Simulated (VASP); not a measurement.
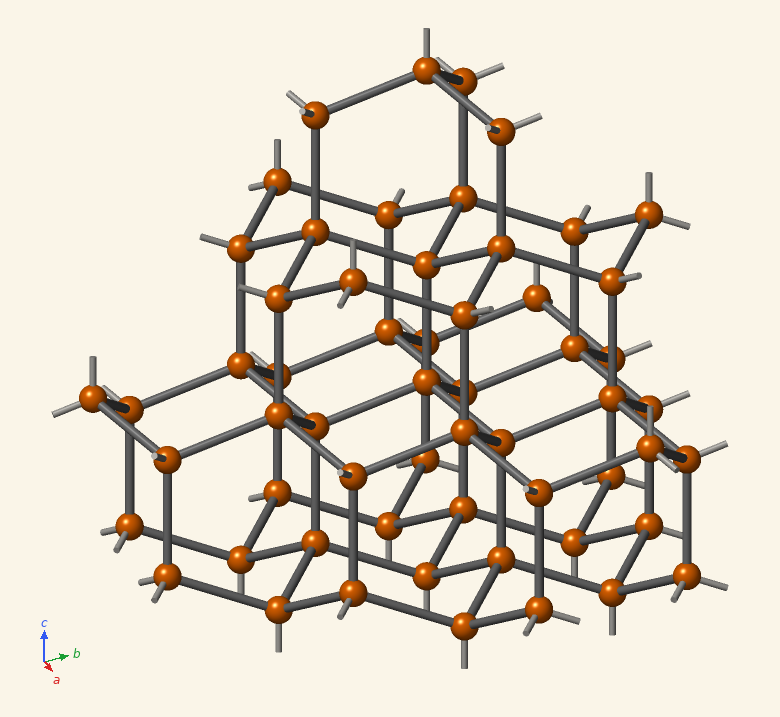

The picture shows a finite piece of the underlying net of a crystal structure, nodes on the atoms' positions. Nodes are coloured by topological kind. Edges to nodes outside the piece are drawn as stubs.

Describe the net.

A uninodal 4-connected, three-periodic net. It is the lon net, known from lonsdaleite, wurtzite and tridymite.

Give point symbol and coordination sequence.

6^6, sequence 4, 12, 25, 44, 67, 96.

The net was derived as follows. System CdTe (space group P6_3mc, No. 186); source of the atomic positions: a cell listed in the Materials Project, as set up for an electronic-structure calculation. Bonds are taken as Cd–Te below 3.2 Å; no other contact counts. Atoms with one bond or none are removed and atoms with two bonds are replaced by edges, until no such atom is left. Te and Cd are 4-connected nodes.

Time and hardware: the PBE single point behind this (4 atoms in its input) took 67 s of wall time on one MPI rank of Intel Xeon Platinum 8488C (Sapphire Rapids). Command: `mpirun -np 1 vasp_std > vasp.out`. The host was shared, so the time is rough.
